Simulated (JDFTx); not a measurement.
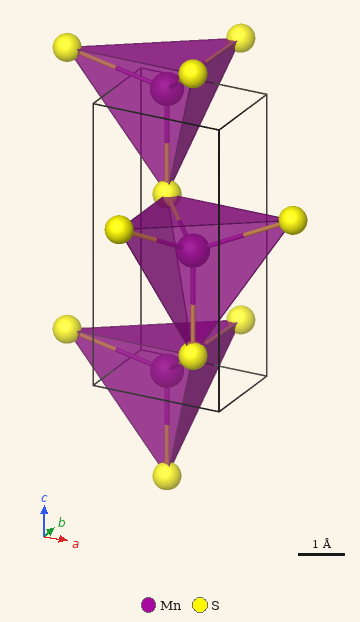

**Figure 1.** The input geometry (polyhedral view of the cell of the calculation, seen slightly off an axis; polyhedra are completed across the faces of the cell). An atom can appear more than once, as a periodic image.

**Geometry relaxation of MnS (part 1 of 4)**

System: MnS (P6₃mc, 4 atoms in the cell).
Method: Kohn-Sham DFT of a periodic cell, LDA, PseudoDojo-SR-LDA-0.4.1-standard, spin-polarised (JDFTx 1.7.0 (patched build)).

The structure derives from a Materials Project entry.

Output:
```
*************** JDFTx 1.7.0 (patched build) ***************

Input parsed successfully to the following command list (including defaults):
[... the input with its defaults ...]

---------- Setting up symmetries ----------

Found 24 point-group symmetries of the bravais lattice
Found 12 space-group symmetries with basis
Applied RMS atom displacement 4.31349e-10 bohrs to make symmetries exact.

---------- Initializing the Grid ----------
R =
[      7.47118     -3.73559            0  ]
[            0      6.47023            0  ]
[            0            0      11.9856  ]
unit cell volume = 579.389
G =
[    0.84099   0.485546         -0  ]
[          0   0.971092          0  ]
[          0         -0   0.524226  ]
Minimum fftbox size, Smin = [  68  68  108  ]
Chosen fftbox size, S = [  70  70  108  ]

---------- Initializing tighter grid for wavefunction operations ----------
R =
[      7.47118     -3.73559            0  ]
[            0      6.47023            0  ]
[            0            0      11.9856  ]
unit cell volume = 579.389
G =
[    0.84099   0.485546         -0  ]
[          0   0.971092          0  ]
[          0         -0   0.524226  ]
Minimum fftbox size, Smin = [  48  48  76  ]
Chosen fftbox size, S = [  48  48  80  ]

---------- Exchange Correlation functional ----------
Initalized Slater LDA exchange.
Initalized Perdew-Wang LDA correlation.

---------- Setting up pseudopotentials ----------
Width of ionic core gaussian charges (only for fluid interactions / plotting) set to 0

Reading pseudopotential file 'pseudo/Mn.upf':
  'Mn' pseudopotential, 'SLA  PW   NOGX NOGC' functional
  Generated using ONCVPSP code by D. R. Hamann
  15 valence electrons, 4 orbitals, 6 projectors, 1001 radial grid points, with lMax = 2
    3S    l: 0   occupation:  2.0   eigenvalue: -3.138661
    3P    l: 1   occupation:  6.0   eigenvalue: -2.002460
    3D    l: 2   occupation:  5.0   eigenvalue: -0.257579
    4S    l: 0   occupation:  2.0   eigenvalue: -0.194140
  Core radius for overlap checks: 1.55 bohrs.

Reading pseudopotential file 'pseudo/S.upf':
  'S' pseudopotential, 'SLA  PW   NOGX NOGC' functional
  Generated using ONCVPSP code by D. R. Hamann
  6 valence electrons, 2 orbitals, 6 projectors, 1001 radial grid points, with lMax = 2
    3S    l: 0   occupation:  2.0   eigenvalue: -0.635064
    3P    l: 1   occupation:  4.0   eigenvalue: -0.261175
  Core radius for overlap checks: 1.67 bohrs.

Initialized 2 species with 4 total atoms.

Folded 1 k-points by 3x3x2 to 18 k-points.

---------- Setting up k-points, bands, fillings ----------
Reduced to 6 k-points under symmetry.
Computing the number of bands and number of electrons
Calculating initial fillings.
nElectrons:  42.000000   nBands: 33   nStates: 12

----- Setting up reduced wavefunction bases (one per k-point) -----
average nbasis = 9204.500 , ideal nbasis = 9202.926

---------- Setting up ewald sum ----------
Optimum gaussian width for ewald sums = 2.639713 bohr.
Real space sum over 1089 unit cells with max indices [  5  5  4  ]
Reciprocal space sum over 2873 terms with max indices [  6  6  8  ]

---------- Allocating electronic variables ----------
Initializing wave functions:  linear combination of atomic orbitals
Note: number of bands (33) exceeds available atomic orbitals (28)
Mn (M=4) pseudo-atom majority spin occupations:   s ( 1 0.5 )  p ( 3 )  d ( 5 )
Mn (M=4) pseudo-atom minority spin occupations:   s ( 1 0 )  p ( 3 )  d ( 1.5 )
S pseudo-atom occupations:   s ( 2 )  p ( 4 )
	FillingsUpdate:  mu: +1.073408319  nElectrons: 42.000000  magneticMoment: [ Abs: 0.33087  Tot: +0.32897 ]
LCAOMinimize: Iter:   0  F: -214.5838516690967026  |grad|_K:  2.932e-02  alpha:  1.000e+00
	FillingsUpdate:  mu: +0.755616027  nElectrons: 42.000000  magneticMoment: [ Abs: 2.78012  Tot: +2.24655 ]
LCAOMinimize: Iter:   1  F: -225.6479930907952962  |grad|_K:  6.278e-02  alpha:  2.791e-01  linmin: -2.115e-01  cgtest:  1.553e-01
LCAOMinimize: 	Step increased F by 1.324408e+01, reducing alpha to 1.203190e-02.
[... 29 lines of inner loops ...]
	FillingsUpdate:  mu: +0.316035635  nElectrons: 42.000000  magneticMoment: [ Abs: 9.66498  Tot: +9.66498 ]
LCAOMinimize: Iter:  13  F: -228.3939454018207584  |grad|_K:  9.392e-08  alpha:  5.441e-01  linmin: -1.240e-03  cgtest:  1.478e-01
LCAOMinimize: Encountered beta<0, resetting CG.
LCAOMinimize: Converged (|Delta F|<1.000000e-06 for 2 iters).

--------- Lattice Minimization ---------

-------- Electronic minimization -----------
Will mix electronic density at each iteration.
	FillingsUpdate:  mu: +0.316035635  nElectrons: 42.000000  magneticMoment: [ Abs: 9.66498  Tot: +9.66498 ]
	FillingsUpdate:  mu: +0.296199629  nElectrons: 42.000000  magneticMoment: [ Abs: 9.66498  Tot: +9.66498 ]
SCF: Cycle:  0   F: -228.516058214514857   dF: -1.221e-01   |Residual|: 2.447e-01   |deigs|: 8.410e-02
	FillingsUpdate:  mu: +0.271318230  nElectrons: 42.000000  magneticMoment: [ Abs: 9.49158  Tot: +9.49097 ]
SCF: Cycle:  1   F: -228.548886356360526   dF: -3.283e-02   |Residual|: 8.076e-02   |deigs|: 3.052e-02
	FillingsUpdate:  mu: +0.268105560  nElectrons: 42.000000  magneticMoment: [ Abs: 9.39438  Tot: +9.39400 ]
SCF: Cycle:  2   F: -228.554053572489295   dF: -5.167e-03   |Residual|: 3.295e-02   |deigs|: 4.034e-03
	FillingsUpdate:  mu: +0.266947889  nElectrons: 42.000000  magneticMoment: [ Abs: 9.42131  Tot: +9.42128 ]
SCF: Cycle:  3   F: -228.554323111901908   dF: -2.695e-04   |Residual|: 1.546e-02   |deigs|: 1.662e-03
	FillingsUpdate:  mu: +0.267628404  nElectrons: 42.000000  magneticMoment: [ Abs: 9.46539  Tot: +9.46525 ]
SCF: Cycle:  4   F: -228.554362189126692   dF: -3.908e-05   |Residual|: 5.350e-03   |deigs|: 9.773e-04
	FillingsUpdate:  mu: +0.267630568  nElectrons: 42.000000  magneticMoment: [ Abs: 9.49779  Tot: +9.49769 ]
SCF: Cycle:  5   F: -228.554366331491082   dF: -4.142e-06   |Residual|: 1.630e-03   |deigs|: 1.784e-04
	FillingsUpdate:  mu: +0.267599659  nElectrons: 42.000000  magneticMoment: [ Abs: 9.51234  Tot: +9.51228 ]
SCF: Cycle:  6   F: -228.554367558207701   dF: -1.227e-06   |Residual|: 5.961e-04   |deigs|: 1.162e-04
	FillingsUpdate:  mu: +0.267661211  nElectrons: 42.000000  magneticMoment: [ Abs: 9.51735  Tot: +9.51729 ]
SCF: Cycle:  7   F: -228.554368034663469   dF: -4.765e-07   |Residual|: 2.818e-04   |deigs|: 7.173e-05
	FillingsUpdate:  mu: +0.267695043  nElectrons: 42.000000  magneticMoment: [ Abs: 9.52013  Tot: +9.52007 ]
SCF: Cycle:  8   F: -228.554368177963966   dF: -1.433e-07   |Residual|: 9.721e-05   |deigs|: 3.623e-05
	FillingsUpdate:  mu: +0.267694917  nElectrons: 42.000000  magneticMoment: [ Abs: 9.52090  Tot: +9.52084 ]
SCF: Cycle:  9   F: -228.554368245792375   dF: -6.783e-08   |Residual|: 3.307e-05   |deigs|: 1.396e-05
	FillingsUpdate:  mu: +0.267694909  nElectrons: 42.000000  magneticMoment: [ Abs: 9.52100  Tot: +9.52094 ]
SCF: Cycle: 10   F: -228.554368270212649   dF: -2.442e-08   |Residual|: 3.418e-05   |deigs|: 7.137e-06
	FillingsUpdate:  mu: +0.267698065  nElectrons: 42.000000  magneticMoment: [ Abs: 9.52109  Tot: +9.52103 ]
SCF: Cycle: 11   F: -228.554368284522951   dF: -1.431e-08   |Residual|: 1.742e-05   |deigs|: 1.987e-05
	FillingsUpdate:  mu: +0.267700573  nElectrons: 42.000000  magneticMoment: [ Abs: 9.52113  Tot: +9.52107 ]
SCF: Cycle: 12   F: -228.554368288394272   dF: -3.871e-09   |Residual|: 6.678e-06   |deigs|: 1.676e-05
	FillingsUpdate:  mu: +0.267699803  nElectrons: 42.000000  magneticMoment: [ Abs: 9.52111  Tot: +9.52105 ]
SCF: Cycle: 13   F: -228.554368290571915   dF: -2.178e-09   |Residual|: 1.064e-05   |deigs|: 1.211e-05
	FillingsUpdate:  mu: +0.267700467  nElectrons: 42.000000  magneticMoment: [ Abs: 9.52112  Tot: +9.52106 ]
SCF: Cycle: 14   F: -228.554368291162433   dF: -5.905e-10   |Residual|: 5.374e-06   |deigs|: 6.574e-06
	FillingsUpdate:  mu: +0.267701197  nElectrons: 42.000000  magneticMoment: [ Abs: 9.52112  Tot: +9.52106 ]
SCF: Cycle: 15   F: -228.554368291493461   dF: -3.310e-10   |Residual|: 1.897e-06   |deigs|: 6.680e-05
SCF: Converged (|Delta E|<1.000000e-09 for 2 iters).

Setting wave functions to eigenvectors of Hamiltonian
# Lattice vectors:
R =
[      7.47118     -3.73559            0  ]
[            0      6.47023            0  ]
[            0            0      11.9856  ]
unit cell volume = 579.389

# Strain tensor in Cartesian coordinates:
[            0            0            0  ]
[            0            0            0  ]
[            0            0            0  ]

# Stress tensor in Cartesian coordinates [Eh/a0^3]:
[  0.000172064            0            0  ]
[            0  0.000172064            0  ]
[            0            0   0.00010366  ]

# Ionic positions in lattice coordinates:
ion Mn   0.666666666666667   0.333333333333333   0.498844670000000 1
ion Mn   0.333333333333333   0.666666666666667   0.998844670000000 1
ion S   0.333333333333333   0.666666666666667   0.626154300000000 1
ion S   0.666666666666667   0.333333333333333   0.126154300000000 1

# Forces in Cartesian coordinates:
force Mn   0.000000000000000   0.000000000000000   0.005299977181577 1
force Mn   0.000000000000000   0.000000000000000   0.005299977181577 1
force S  -0.000000000000000  -0.000000000000000  -0.005301493972486 1
force S  -0.000000000000000   0.000000000000000  -0.005301493972486 1

# Energy components:
   Eewald =     -127.5010698172461616
       EH =       81.9983993961773336
     Eloc =     -243.8904213228976801
      Enl =      -12.5702998503450551
      Exc =      -42.6286686118974671
 Exc_core =       11.1910320586565053
       KE =      104.8474128493436979
-------------------------------------
     Etot =     -228.5536152982088538
       TS =        0.0007529932846030
-------------------------------------
        F =     -228.5543682914934607

LatticeMinimize: Iter:   0  F: -228.554368291493461  |grad|_K:  2.122e-02

#--- Lowdin population analysis ---
# oxidation-state Mn +0.981 +0.981
# magnetic-moments Mn +4.402 +4.402
# oxidation-state S -0.816 -0.816
# magnetic-moments S +0.272 +0.272

-------- Electronic minimization -----------
Will mix electronic density at each iteration.
	FillingsUpdate:  mu: +0.267701197  nElectrons: 42.000000  magneticMoment: [ Abs: 9.48562  Tot: +9.48556 ]
	FillingsUpdate:  mu: +0.269562898  nElectrons: 42.000000  magneticMoment: [ Abs: 9.52112  Tot: +9.52106 ]
SCF: Cycle:  0   F: -228.554807228910704   dF: -3.849e-05   |Residual|: 4.062e-03   |deigs|: 8.530e-05
	FillingsUpdate:  mu: +0.269374479  nElectrons: 42.000000  magneticMoment: [ Abs: 9.50964  Tot: +9.50959 ]
SCF: Cycle:  1   F: -228.554811227866736   dF: -3.999e-06   |Residual|: 1.626e-03   |deigs|: 2.970e-04
	FillingsUpdate:  mu: +0.269409626  nElectrons: 42.000000  magneticMoment: [ Abs: 9.49743  Tot: +9.49737 ]
SCF: Cycle:  2   F: -228.554811921849364   dF: -6.940e-07   |Residual|: 7.087e-04   |deigs|: 1.070e-04
	FillingsUpdate:  mu: +0.269372307  nElectrons: 42.000000  magneticMoment: [ Abs: 9.48813  Tot: +9.48807 ]
SCF: Cycle:  3   F: -228.554812081547965   dF: -1.597e-07   |Residual|: 3.024e-04   |deigs|: 4.669e-05
	FillingsUpdate:  mu: +0.269364744  nElectrons: 42.000000  magneticMoment: [ Abs: 9.48229  Tot: +9.48223 ]
SCF: Cycle:  4   F: -228.554812130545656   dF: -4.900e-08   |Residual|: 8.486e-05   |deigs|: 2.444e-05
	FillingsUpdate:  mu: +0.269363951  nElectrons: 42.000000  magneticMoment: [ Abs: 9.48136  Tot: +9.48130 ]
SCF: Cycle:  5   F: -228.554812142082369   dF: -1.154e-08   |Residual|: 2.927e-05   |deigs|: 1.187e-05
	FillingsUpdate:  mu: +0.269363749  nElectrons: 42.000000  magneticMoment: [ Abs: 9.48116  Tot: +9.48110 ]
SCF: Cycle:  6   F: -228.554812147491191   dF: -5.409e-09   |Residual|: 1.463e-05   |deigs|: 6.959e-06
	FillingsUpdate:  mu: +0.269363310  nElectrons: 42.000000  magneticMoment: [ Abs: 9.48105  Tot: +9.48099 ]
SCF: Cycle:  7   F: -228.554812148954539   dF: -1.463e-09   |Residual|: 5.143e-06   |deigs|: 7.382e-06
	FillingsUpdate:  mu: +0.269363330  nElectrons: 42.000000  magneticMoment: [ Abs: 9.48102  Tot: +9.48096 ]
SCF: Cycle:  8   F: -228.554812149628418   dF: -6.739e-10   |Residual|: 3.842e-06   |deigs|: 2.060e-05
	FillingsUpdate:  mu: +0.269363049  nElectrons: 42.000000  magneticMoment: [ Abs: 9.48102  Tot: +9.48096 ]
SCF: Cycle:  9   F: -228.554812149828479   dF: -2.001e-10   |Residual|: 1.677e-06   |deigs|: 9.797e-06
SCF: Converged (|Delta E|<1.000000e-09 for 2 iters).

Setting wave functions to eigenvectors of Hamiltonian
LatticeMinimize: 	Wolfe criterion not satisfied: alpha: 1  (E-E0)/|gdotd0|: -0.985707  gdotd/gdotd0: 0.971049 (taking cubic step)

-------- Electronic minimization -----------
Will mix electronic density at each iteration.
	FillingsUpdate:  mu: +0.269363049  nElectrons: 42.000000  magneticMoment: [ Abs: 9.41041  Tot: +9.41035 ]
	FillingsUpdate:  mu: +0.273190822  nElectrons: 42.000000  magneticMoment: [ Abs: 9.48103  Tot: +9.48096 ]
SCF: Cycle:  0   F: -228.555643900754120   dF: -1.595e-04   |Residual|: 8.561e-03   |deigs|: 5.863e-05
	FillingsUpdate:  mu: +0.272830474  nElectrons: 42.000000  magneticMoment: [ Abs: 9.45690  Tot: +9.45685 ]
SCF: Cycle:  1   F: -228.555659470463951   dF: -1.557e-05   |Residual|: 3.332e-03   |deigs|: 6.049e-04
	FillingsUpdate:  mu: +0.272920194  nElectrons: 42.000000  magneticMoment: [ Abs: 9.43153  Tot: +9.43146 ]
SCF: Cycle:  2   F: -228.555662414166903   dF: -2.944e-06   |Residual|: 1.458e-03   |deigs|: 2.286e-04
	FillingsUpdate:  mu: +0.272845791  nElectrons: 42.000000  magneticMoment: [ Abs: 9.41229  Tot: +9.41222 ]
SCF: Cycle:  3   F: -228.555663044494679   dF: -6.303e-07   |Residual|: 6.229e-04   |deigs|: 9.738e-05
	FillingsUpdate:  mu: +0.272835688  nElectrons: 42.000000  magneticMoment: [ Abs: 9.40023  Tot: +9.40016 ]
SCF: Cycle:  4   F: -228.555663228754895   dF: -1.843e-07   |Residual|: 1.719e-04   |deigs|: 4.026e-05
	FillingsUpdate:  mu: +0.272835372  nElectrons: 42.000000  magneticMoment: [ Abs: 9.39833  Tot: +9.39826 ]
SCF: Cycle:  5   F: -228.555663267816783   dF: -3.906e-08   |Residual|: 5.740e-05   |deigs|: 8.564e-06
	FillingsUpdate:  mu: +0.272835396  nElectrons: 42.000000  magneticMoment: [ Abs: 9.39797  Tot: +9.39791 ]
SCF: Cycle:  6   F: -228.555663285633926   dF: -1.782e-08   |Residual|: 2.886e-05   |deigs|: 3.115e-06
	FillingsUpdate:  mu: +0.272834900  nElectrons: 42.000000  magneticMoment: [ Abs: 9.39776  Tot: +9.39770 ]
SCF: Cycle:  7   F: -228.555663291113603   dF: -5.480e-09   |Residual|: 9.902e-06   |deigs|: 3.096e-06
	FillingsUpdate:  mu: +0.272834956  nElectrons: 42.000000  magneticMoment: [ Abs: 9.39772  Tot: +9.39765 ]
SCF: Cycle:  8   F: -228.555663293989596   dF: -2.876e-09   |Residual|: 7.985e-06   |deigs|: 2.669e-06
	FillingsUpdate:  mu: +0.272834310  nElectrons: 42.000000  magneticMoment: [ Abs: 9.39771  Tot: +9.39765 ]
SCF: Cycle:  9   F: -228.555663294734956   dF: -7.454e-10   |Residual|: 4.140e-06   |deigs|: 2.708e-06
	FillingsUpdate:  mu: +0.272834036  nElectrons: 42.000000  magneticMoment: [ Abs: 9.39770  Tot: +9.39764 ]
SCF: Cycle: 10   F: -228.555663295206614   dF: -4.717e-10   |Residual|: 1.327e-06   |deigs|: 4.599e-06
SCF: Converged (|Delta E|<1.000000e-09 for 2 iters).

Setting wave functions to eigenvectors of Hamiltonian
LatticeMinimize: 	Wolfe criterion not satisfied: alpha: 3  (E-E0)/|gdotd0|: -2.87591  gdotd/gdotd0: 0.917685 (taking cubic step)

-------- Electronic minimization -----------
Will mix electronic density at each iteration.
	FillingsUpdate:  mu: +0.272834036  nElectrons: 42.000000  magneticMoment: [ Abs: 9.25806  Tot: +9.25799 ]
	FillingsUpdate:  mu: +0.279263146  nElectrons: 42.000000  magneticMoment: [ Abs: 9.39770  Tot: +9.39764 ]
SCF: Cycle:  0   F: -228.519620063201785   dF: -8.408e-02   |Residual|: 2.761e-01   |deigs|: 4.842e-03
	FillingsUpdate:  mu: +0.279352591  nElectrons: 42.000000  magneticMoment: [ Abs: 9.34942  Tot: +9.34936 ]
SCF: Cycle:  1   F: -228.552989927469923   dF: -3.337e-02   |Residual|: 9.308e-02   |deigs|: 2.060e-03
	FillingsUpdate:  mu: +0.279894609  nElectrons: 42.000000  magneticMoment: [ Abs: 9.29853  Tot: +9.29842 ]
SCF: Cycle:  2   F: -228.557061048718907   dF: -4.071e-03   |Residual|: 3.268e-02   |deigs|: 9.078e-04
	FillingsUpdate:  mu: +0.279731326  nElectrons: 42.000000  magneticMoment: [ Abs: 9.27910  Tot: +9.27902 ]
SCF: Cycle:  3   F: -228.557189526875561   dF: -1.285e-04   |Residual|: 1.391e-02   |deigs|: 2.435e-04
	FillingsUpdate:  mu: +0.279703749  nElectrons: 42.000000  magneticMoment: [ Abs: 9.25953  Tot: +9.25944 ]
SCF: Cycle:  4   F: -228.557208165408156   dF: -1.864e-05   |Residual|: 2.012e-03   |deigs|: 9.372e-05
	FillingsUpdate:  mu: +0.279720474  nElectrons: 42.000000  magneticMoment: [ Abs: 9.25692  Tot: +9.25684 ]
SCF: Cycle:  5   F: -228.557210020903625   dF: -1.855e-06   |Residual|: 7.139e-04   |deigs|: 2.754e-05
	FillingsUpdate:  mu: +0.279714056  nElectrons: 42.000000  magneticMoment: [ Abs: 9.25473  Tot: +9.25464 ]
SCF: Cycle:  6   F: -228.557210445324529   dF: -4.244e-07   |Residual|: 2.921e-04   |deigs|: 8.651e-06
	FillingsUpdate:  mu: +0.279710766  nElectrons: 42.000000  magneticMoment: [ Abs: 9.25349  Tot: +9.25341 ]
SCF: Cycle:  7   F: -228.557210606132003   dF: -1.608e-07   |Residual|: 8.504e-05   |deigs|: 5.627e-06
	FillingsUpdate:  mu: +0.279710554  nElectrons: 42.000000  magneticMoment: [ Abs: 9.25312  Tot: +9.25303 ]
SCF: Cycle:  8   F: -228.557210667539692   dF: -6.141e-08   |Residual|: 4.298e-05   |deigs|: 3.350e-06
	FillingsUpdate:  mu: +0.279710530  nElectrons: 42.000000  magneticMoment: [ Abs: 9.25300  Tot: +9.25291 ]
SCF: Cycle:  9   F: -228.557210703011378   dF: -3.547e-08   |Residual|: 2.774e-05   |deigs|: 1.597e-05
	FillingsUpdate:  mu: +0.279710486  nElectrons: 42.000000  magneticMoment: [ Abs: 9.25295  Tot: +9.25287 ]
SCF: Cycle: 10   F: -228.557210711149366   dF: -8.138e-09   |Residual|: 1.312e-05   |deigs|: 1.066e-05
	FillingsUpdate:  mu: +0.279710549  nElectrons: 42.000000  magneticMoment: [ Abs: 9.25292  Tot: +9.25284 ]
SCF: Cycle: 11   F: -228.557210716355343   dF: -5.206e-09   |Residual|: 6.545e-06   |deigs|: 1.464e-05
	FillingsUpdate:  mu: +0.279710378  nElectrons: 42.000000  magneticMoment: [ Abs: 9.25291  Tot: +9.25283 ]
SCF: Cycle: 12   F: -228.557210717532627   dF: -1.177e-09   |Residual|: 2.398e-06   |deigs|: 7.138e-06
	FillingsUpdate:  mu: +0.279710311  nElectrons: 42.000000  magneticMoment: [ Abs: 9.25291  Tot: +9.25283 ]
SCF: Cycle: 13   F: -228.557210718238650   dF: -7.060e-10   |Residual|: 2.070e-06   |deigs|: 1.356e-05
	FillingsUpdate:  mu: +0.279710238  nElectrons: 42.000000  magneticMoment: [ Abs: 9.25291  Tot: +9.25282 ]
SCF: Cycle: 14   F: -228.557210718390195   dF: -1.515e-10   |Residual|: 1.080e-06   |deigs|: 7.858e-06
SCF: Converged (|Delta E|<1.000000e-09 for 2 iters).

Setting wave functions to eigenvectors of Hamiltonian
# Lattice vectors:
R =
[      7.39637     -3.69819            0  ]
[            0      6.40545            0  ]
[            0            0      11.9133  ]
unit cell volume = 564.416

# Strain tensor in Cartesian coordinates:
[   -0.0100122            0            0  ]
[            0   -0.0100122            0  ]
[            0            0  -0.00603877  ]

# Stress tensor in Cartesian coordinates [Eh/a0^3]:
[  0.000151795            0            0  ]
[            0  0.000151795            0  ]
[            0            0  0.000117815  ]

# Ionic positions in lattice coordinates:
ion Mn   0.666666666666667   0.333333333333333   0.501945830301601 1
ion Mn   0.333333333333333   0.666666666666667   1.001945830301601 1
ion S   0.333333333333333   0.666666666666667   0.623053139698399 1
ion S   0.666666666666667   0.333333333333333   0.123053139698399 1

# Forces in Cartesian coordinates:
force Mn  -0.000000000000000  -0.000000000000000   0.002412900352370 1
force Mn  -0.000000000000000   0.000000000000000   0.002412900352370 1
force S  -0.000000000000000  -0.000000000000000  -0.002405231111248 1
force S   0.000000000000000   0.000000000000000  -0.002405231111248 1

# Energy components:
   Eewald =     -128.6356761464160741
       EH =       81.3203704201356032
     Eloc =     -242.0909647937237423
      Enl =      -12.5452746732687430
      Exc =      -42.6345911328536076
 Exc_core =       11.1910320953220985
       KE =      104.8385291160306139
-------------------------------------
     Etot =     -228.5565751147738638
       TS =        0.0006356036163333
-------------------------------------
        F =     -228.5572107183901949
```

The command was `jdftx -c 2 -i MnS.in -o MnS.out`.
